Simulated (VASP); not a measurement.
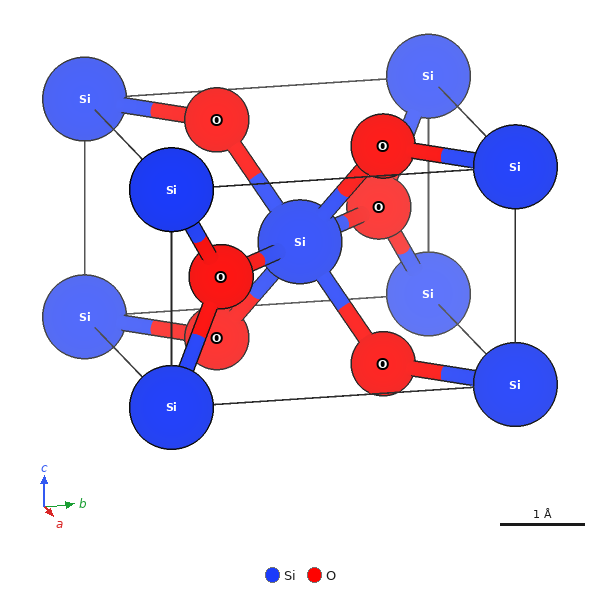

The input geometry (ball-and-stick view of the cell of the calculation, seen slightly off an axis). An atom can appear more than once, as a periodic image. Near neighbours in the periodic cell (some may lie outside the picture): Si has 6 O at 1.78 to 1.84 Å; O has 3 Si at 1.78 to 1.84 Å.

## Run report: SiO₂, geometry relaxation (part 1 of 3)

SiO₂ (6 atoms in the cell), computed with Kohn-Sham DFT of a periodic cell, r2SCAN, VASP PAW PBE potentials, recommended, no spin polarisation (VASP 6.6.1).

The structure derives from a Materials Project entry.

OSZICAR:
```
N       E                     dE             d eps       ncg     rms          rms(c)
DAV:   1     0.168533715062E+03    0.16853E+03   -0.20041E+04  2000   0.176E+03
DAV:   2    -0.646530954296E+02   -0.23319E+03   -0.22379E+03  2724   0.352E+02
DAV:   3    -0.728233862219E+02   -0.81703E+01   -0.81329E+01  2400   0.702E+01
DAV:   4    -0.728897971733E+02   -0.66411E-01   -0.66323E-01  2368   0.707E+00
DAV:   5    -0.728904966226E+02   -0.69945E-03   -0.69935E-03  2304   0.717E-01    0.172E+01
DAV:   6    -0.600346851577E+02    0.12856E+02   -0.10724E+01  2284   0.217E+01    0.931E+00
DAV:   7    -0.583538454118E+02    0.16808E+01   -0.18535E+00  2120   0.136E+01    0.330E+00
DAV:   8    -0.615627560841E+02   -0.32089E+01   -0.12525E+00  2160   0.953E+00    0.191E+00
DAV:   9    -0.584009848473E+02    0.31618E+01   -0.95112E-01  2168   0.739E+00    0.635E-01
DAV:  10    -0.586293369638E+02   -0.22835E+00   -0.74632E-02  2288   0.285E+00    0.471E-01
DAV:  11    -0.587229765269E+02   -0.93640E-01   -0.25889E-02  2276   0.138E+00    0.176E-01
DAV:  12    -0.587625613221E+02   -0.39585E-01   -0.19670E-02  2060   0.177E+00    0.117E-01
DAV:  13    -0.587625975881E+02   -0.36266E-04   -0.16792E-03  2132   0.485E-01    0.686E-02
DAV:  14    -0.587631977731E+02   -0.60018E-03   -0.66477E-04  2368   0.193E-01    0.252E-02
DAV:  15    -0.587631864210E+02    0.11352E-04   -0.84453E-05  2172   0.113E-01    0.905E-03
DAV:  16    -0.587632216197E+02   -0.35199E-04   -0.24248E-05  2108   0.684E-02    0.719E-03
DAV:  17    -0.587632205689E+02    0.10507E-05   -0.33729E-06  2312   0.175E-02    0.275E-03
DAV:  18    -0.587632217008E+02   -0.11319E-05   -0.79674E-07  2140   0.115E-02    0.950E-04
DAV:  19    -0.587632216302E+02    0.70635E-07   -0.93497E-08  1284   0.295E-03
   1 F= -.58763222E+02 E0= -.58763222E+02  d E =-.587632E+02
       N       E                     dE             d eps       ncg     rms          rms(c)
DAV:   1    -0.594332902857E+02   -0.67007E+00   -0.18778E+01  2264   0.415E+01    0.716E+00
DAV:   2    -0.587529228834E+02    0.68037E+00   -0.22776E+00  2264   0.121E+01    0.170E+00
DAV:   3    -0.587133308021E+02    0.39592E-01   -0.18176E-01  2224   0.341E+00    0.604E-01
DAV:   4    -0.587134672685E+02   -0.13647E-03   -0.12318E-02  2140   0.129E+00    0.266E-01
DAV:   5    -0.587146886870E+02   -0.12214E-02   -0.53540E-03  2168   0.830E-01    0.111E-01
DAV:   6    -0.587143527474E+02    0.33594E-03   -0.19567E-03  2072   0.596E-01    0.736E-02
DAV:   7    -0.587145482059E+02   -0.19546E-03   -0.10381E-03  2068   0.385E-01    0.373E-02
DAV:   8    -0.587149198135E+02   -0.37161E-03   -0.28348E-04  2140   0.199E-01    0.112E-02
DAV:   9    -0.587149263274E+02   -0.65138E-05   -0.10493E-05  2296   0.379E-02    0.265E-03
DAV:  10    -0.587149268792E+02   -0.55181E-06   -0.33427E-07  2052   0.683E-03    0.234E-03
DAV:  11    -0.587149276885E+02   -0.80936E-06   -0.18426E-07  1412   0.543E-03    0.690E-04
DAV:  12    -0.587149277585E+02   -0.69986E-07   -0.29485E-08  1220   0.236E-03
   2 F= -.58714928E+02 E0= -.58714928E+02  d E =0.482939E-01
       N       E                     dE             d eps       ncg     rms          rms(c)
DAV:   1    -0.590463622082E+02   -0.33143E+00   -0.64320E+00  2244   0.236E+01    0.414E+00
DAV:   2    -0.588185629053E+02    0.22780E+00   -0.84546E-01  2248   0.734E+00    0.921E-01
DAV:   3    -0.588062914183E+02    0.12271E-01   -0.54325E-02  2224   0.186E+00    0.443E-01
DAV:   4    -0.588072917263E+02   -0.10003E-02   -0.32450E-03  2128   0.673E-01    0.223E-01
DAV:   5    -0.588061783871E+02    0.11133E-02   -0.20136E-03  2176   0.494E-01    0.722E-02
DAV:   6    -0.588069222642E+02   -0.74388E-03   -0.78969E-04  2064   0.378E-01    0.410E-02
DAV:   7    -0.588068514896E+02    0.70775E-04   -0.27998E-04  2076   0.196E-01    0.214E-02
DAV:   8    -0.588069876996E+02   -0.13621E-03   -0.94229E-05  2112   0.117E-01    0.657E-03
DAV:   9    -0.588069908415E+02   -0.31419E-05   -0.36635E-06  2272   0.222E-02    0.134E-03
DAV:  10    -0.588069911166E+02   -0.27511E-06   -0.35081E-07  2104   0.668E-03    0.114E-03
DAV:  11    -0.588069912283E+02   -0.11171E-06   -0.75276E-08  1256   0.338E-03    0.201E-04
DAV:  12    -0.588069912503E+02   -0.22003E-07   -0.10627E-08  1132   0.123E-03
   3 F= -.58806991E+02 E0= -.58806991E+02  d E =-.437696E-01
       N       E                     dE             d eps       ncg     rms          rms(c)
DAV:   1    -0.588070408175E+02   -0.49589E-04   -0.12667E-03  2252   0.334E-01    0.583E-02
DAV:   2    -0.588069955757E+02    0.45242E-04   -0.16348E-04  2248   0.102E-01    0.131E-02
DAV:   3    -0.588069930405E+02    0.25352E-05   -0.11019E-05  2228   0.264E-02    0.568E-03
DAV:   4    -0.588069931841E+02   -0.14365E-06   -0.76973E-07  2132   0.102E-02    0.262E-03
DAV:   5    -0.588069931562E+02    0.27932E-07   -0.39847E-07  1932   0.707E-03
   4 F= -.58806993E+02 E0= -.58806993E+02  d E =-.437715E-01
       N       E                     dE             d eps       ncg     rms          rms(c)
DAV:   1    -0.588114898574E+02   -0.44967E-02   -0.15124E+00  2044   0.107E+01    0.452E-01
DAV:   2    -0.588113546051E+02    0.13525E-03   -0.45148E-02  2356   0.176E+00    0.184E-01
DAV:   3    -0.588102471649E+02    0.11074E-02   -0.13539E-03  2308   0.432E-01    0.817E-02
DAV:   4    -0.588102808336E+02   -0.33669E-04   -0.80168E-04  2088   0.280E-01    0.205E-02
DAV:   5    -0.588101612908E+02    0.11954E-03   -0.40003E-04  2048   0.290E-01    0.108E-02
DAV:   6    -0.588101093654E+02    0.51925E-04   -0.20078E-04  2056   0.189E-01    0.964E-03
DAV:   7    -0.588101395689E+02   -0.30203E-04   -0.19738E-05  2240   0.469E-02    0.217E-03
DAV:   8    -0.588101387717E+02    0.79711E-06   -0.27822E-06  2196   0.185E-02    0.139E-03
DAV:   9    -0.588101401963E+02   -0.14245E-05   -0.73869E-07  2120   0.111E-02    0.759E-04
DAV:  10    -0.588101402833E+02   -0.87026E-07   -0.62607E-08  1276   0.311E-03
   5 F= -.58810140E+02 E0= -.58810140E+02  d E =-.314713E-02
       N       E                     dE             d eps       ncg     rms          rms(c)
DAV:   1    -0.588101457065E+02   -0.55102E-05   -0.17405E-03  2048   0.362E-01    0.153E-02
DAV:   2    -0.588101453621E+02    0.34443E-06   -0.51919E-05  2344   0.596E-02    0.628E-03
DAV:   3    -0.588101439184E+02    0.14437E-05   -0.15973E-06  2312   0.147E-02    0.280E-03
DAV:   4    -0.588101438704E+02    0.48021E-07   -0.89518E-07  2096   0.939E-03
   6 F= -.58810144E+02 E0= -.58810144E+02  d E =-.315071E-02
       N       E                     dE             d eps       ncg     rms          rms(c)
DAV:   1    -0.588108939619E+02   -0.75004E-03   -0.54641E-02  2196   0.208E+00    0.176E-01
DAV:   2    -0.588106050415E+02    0.28892E-03   -0.84877E-04  2284   0.264E-01    0.101E-01
DAV:   3    -0.588104634705E+02    0.14157E-03   -0.39556E-04  2216   0.191E-01    0.106E-02
DAV:   4    -0.588104665698E+02   -0.30993E-05   -0.63618E-05  2120   0.908E-02    0.753E-03
DAV:   5    -0.588104760987E+02   -0.95289E-05   -0.30291E-05  2104   0.644E-02    0.499E-03
DAV:   6    -0.588104563610E+02    0.19738E-04   -0.76629E-06  2088   0.340E-02    0.219E-03
DAV:   7    -0.588104580510E+02   -0.16900E-05   -0.13572E-06  2204   0.126E-02    0.705E-04
DAV:   8    -0.588104579696E+02    0.81376E-07   -0.23284E-07  1396   0.580E-03
   7 F= -.58810458E+02 E0= -.58810458E+02  d E =-.314099E-03
```

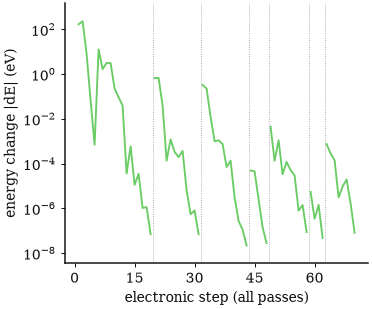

Convergence of the self-consistent field: energy change |dE| against the electronic step. Each stretch between dotted lines is the SCF of one geometry step of a relaxation. The 7 ionic steps take 4 to 19 electronic steps each. The density is held fixed in the first few steps, and dE rises again when its update begins.

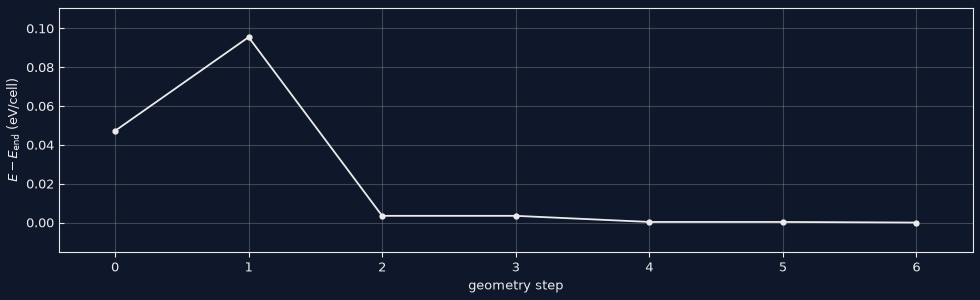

Progress of the relaxation, step by step (steps are counted from 0).

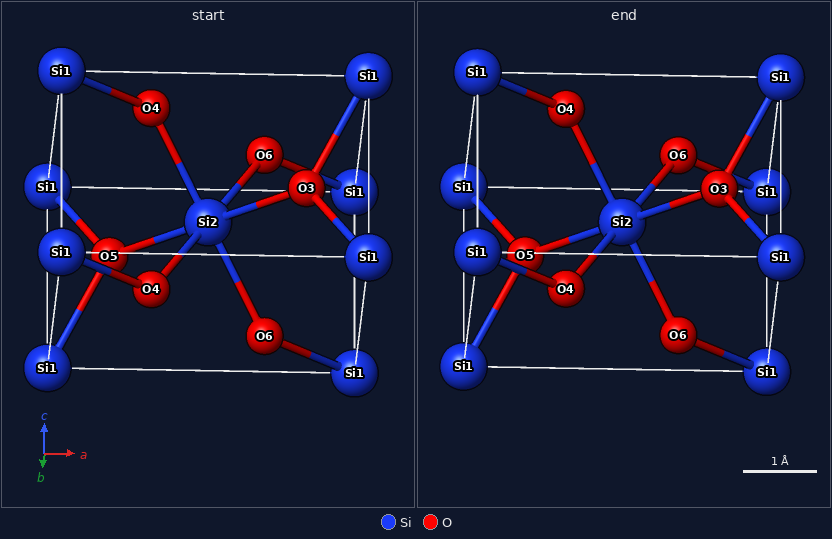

Before (left) and after (right) the relaxation, at one scale (ball-and-stick view of the cell of the calculation, seen at an oblique angle). The largest moves relative to the cell, 0.006 Å, are those of O3, O4, O5 and O6. Si stays in place. The drawn cell changes as follows: a = b 4.233 → 4.181 Å (−1.2 %), c 2.693 → 2.673 Å (−0.8 %); the volume changes by −3.2 %. Among the contacts that change: Si1–O4 1.837 → 1.809 Å, Si1–O3 1.775 → 1.762 Å. The space group stays P4_2/mnm (No. 136). Over 6 geometry steps the energy falls by 47.2 meV per cell of the calculation. Largest force component: 0.056 eV/Å at the start, 0.00058 eV/Å at the end. (Atoms are counted from 1 in the order of the input.)

Parts of OUTCAR:
```
SYSTEM = SiO2
   PREC = Accurate
   ENCUT = 600
   EDIFF = 1E-7
   ISMEAR = 0
   LREAL = .FALSE.
   LASPH = .TRUE.
   NELM = 100
   ISIF = 3
   METAGGA = R2SCAN
   IBRION = 2
   NSW = 40
   EDIFFG = -0.02

 ion  position               nearest neighbor table
   1  0.000  0.000  0.000-   3 1.78   5 1.78   3 1.78   5 1.78   4 1.84   6 1.84
   2  0.500  0.500  0.500-   4 1.78   6 1.78   4 1.78   6 1.78   5 1.84   3 1.84
   3  0.807  0.193  0.500-   1 1.78   1 1.78   2 1.84
   4  0.307  0.307  0.000-   2 1.78   2 1.78   1 1.84
   5  0.193  0.807  0.500-   1 1.78   1 1.78   2 1.84
   6  0.693  0.693  0.000-   2 1.78   2 1.78   1 1.84

  LATTYP: Found a simple tetragonal cell.
 ALAT       =     4.2331690000
 C/A-ratio  =     0.6362833612

  Lattice vectors:

 A1 = (   4.2331690000,   0.0000000000,   0.0000000000)
 A2 = (   0.0000000000,   4.2331690000,   0.0000000000)
 A3 = (   0.0000000000,   0.0000000000,   2.6934950000)

Analysis of symmetry for initial positions (statically):
=====================================================================
 Subroutine PRICEL returns:
 Original cell was already a primitive cell.

 Routine SETGRP: Setting up the symmetry group for a
 simple tetragonal supercell.

 Subroutine GETGRP returns: Found 16 space group operations
 (whereof  8 operations were pure point group operations)
 out of a pool of 16 trial point group operations.

The static configuration has the point symmetry D_2h.
 The point group associated with its full space group is D_4h.

Analysis of symmetry for dynamics (positions and initial velocities):
=====================================================================
 Subroutine PRICEL returns:
 Original cell was already a primitive cell.

 Routine SETGRP: Setting up the symmetry group for a
 simple tetragonal supercell.

 Subroutine GETGRP returns: Found 16 space group operations
 (whereof  8 operations were pure point group operations)
 out of a pool of 16 trial point group operations.

The dynamic configuration has the point symmetry D_2h.
 The point group associated with its full space group is D_4h.

 Subroutine INISYM returns: Found 16 space group operations
 (whereof  8 operations are pure point group operations),
 and found     1 'primitive' translations

----------------------------------------------------------------------------------------

                                     Primitive cell

  volume of cell :      48.2667

  direct lattice vectors                    reciprocal lattice vectors
     4.233169000  0.000000000  0.000000000     0.236229643  0.000000000  0.000000000
     0.000000000  4.233169000  0.000000000     0.000000000  0.236229643  0.000000000
     0.000000000  0.000000000  2.693495000     0.000000000  0.000000000  0.371264844

  length of vectors
     4.233169000  4.233169000  2.693495000     0.236229643  0.236229643  0.371264844

  position of ions in fractional coordinates (direct lattice)
     0.000000000  0.000000000  0.000000000
     0.500000000  0.500000000  0.500000000
     0.806839000  0.193161000  0.500000000
     0.306839000  0.306839000  0.000000000
     0.193161000  0.806839000  0.500000000
     0.693161000  0.693161000  0.000000000

  ion indices of the primitive-cell ions
   primitive index   ion index
                 1           1
                 2           2
                 3           3
                 4           4
                 5           5
                 6           6

----------------------------------------------------------------------------------------

 KPOINTS: regular mesh

Automatic generation of k-mesh.
 Grid dimensions read from file:
 generate k-points for:    6    6    8

 Generating k-lattice:

  Cartesian coordinates                     Fractional coordinates (reciprocal lattice)
     0.039371607  0.000000000  0.000000000     0.166666667  0.000000000  0.000000000
     0.000000000  0.039371607  0.000000000     0.000000000  0.166666667  0.000000000
     0.000000000  0.000000000  0.046408105     0.000000000  0.000000000  0.125000000

  Length of vectors
     0.039371607  0.039371607  0.046408105

  Shift w.r.t. Gamma in fractional coordinates (k-lattice)
     0.000000000  0.000000000  0.000000000

 Subroutine IBZKPT returns following result:
 ===========================================

 Found     50 irreducible k-points:

 Following reciprocal coordinates:
            Coordinates               Weight
  0.000000  0.000000  0.000000      1.000000
  0.166667  0.000000  0.000000      4.000000
  0.333333  0.000000  0.000000      4.000000
  0.500000  0.000000  0.000000      2.000000
  0.166667  0.166667  0.000000      4.000000
  0.333333  0.166667  0.000000      8.000000
  0.500000  0.166667  0.000000      4.000000
  0.333333  0.333333  0.000000      4.000000
  0.500000  0.333333  0.000000      4.000000
  0.500000  0.500000  0.000000      1.000000
  0.000000  0.000000  0.125000      2.000000
  0.166667  0.000000  0.125000      8.000000
  0.333333  0.000000  0.125000      8.000000
  0.500000  0.000000  0.125000      4.000000
  0.166667  0.166667  0.125000      8.000000
  0.333333  0.166667  0.125000     16.000000
  0.500000  0.166667  0.125000      8.000000
  0.333333  0.333333  0.125000      8.000000
  0.500000  0.333333  0.125000      8.000000
  0.500000  0.500000  0.125000      2.000000
  0.000000  0.000000  0.250000      2.000000
  0.166667  0.000000  0.250000      8.000000
  0.333333  0.000000  0.250000      8.000000
  0.500000  0.000000  0.250000      4.000000
 [... further k-points ...]
```

The command was `mpirun -np 2 vasp_std > vasp.out`.
